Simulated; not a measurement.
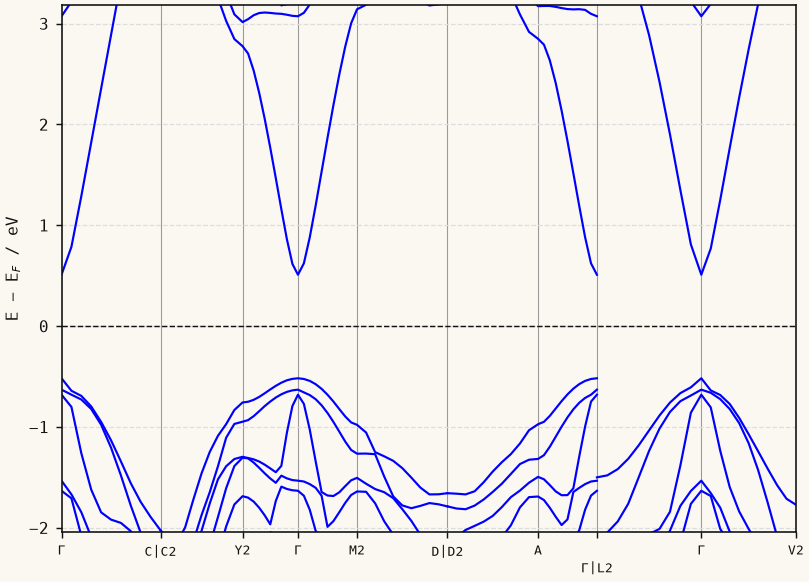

Band structure. Energies are counted from the Fermi level.

> Which of these calculations gave it?
A. CdI2-type PtS₂, space group P-3m1 (No. 164), 3 atoms in the cell (a = 3.543 Å, c = 5.039 Å (hexagonal axes)); PBEsol+U
B. rutile-type SiO₂, space group P4_2/mnm, 6 atoms in the cell (a = 4.233 Å, c = 2.693 Å (tetragonal axes)); r2SCAN
C. InGa₃N₄ (ordered alloy on wurtzite lattice), space group Cm (No. 8), 8 atoms in the primitive cell, relaxed with r2SCAN (a = 6.25 Å, b = 6.25 Å, c = 5.68 Å, α = 116.76°, β = 116.76°, γ = 30.30°); PBE
D. CdI2-type TiBr₂, space group P-3m1 (No. 164), 3 atoms in the cell (a = 3.629 Å, c = 6.492 Å (hexagonal axes)); r2SCAN

C. A semiconductor. The gap along this path is 1.03 eV and direct: both edges lie at Γ. The top valence level at Γ is a single band, not degenerate (spin aside). The next level lies only 0.11 eV lower. The direct gaps are 1.03 eV at Γ, 3.82 eV at A and 3.53 eV at Y2.

Level of theory: PBE, built-in PAW set, no spin polarisation, no spin-orbit coupling, 8×8×6 k mesh, 420 eV cutoff.

LDA, GGA and most meta-GGA functionals understate gaps. The cell is at 5 GPa in this functional. The cell was built by a generator and needn't be a form met in nature.

Cost: 4 timed runs behind this (inputs of 3 to 8 atoms) took 5.6 to 28 s of wall time each, on 2 to 4 threads of various Arm Neoverse and Intel Xeon processors. Among them: PBE band structure (8 atoms), 20 s on 4 threads; r2SCAN band structure (2 runs, 3 to 6 atoms), 11 to 28 s each on 2 threads. Each time covers all that its run computed. The hosts were shared with other jobs. The program was a development build.
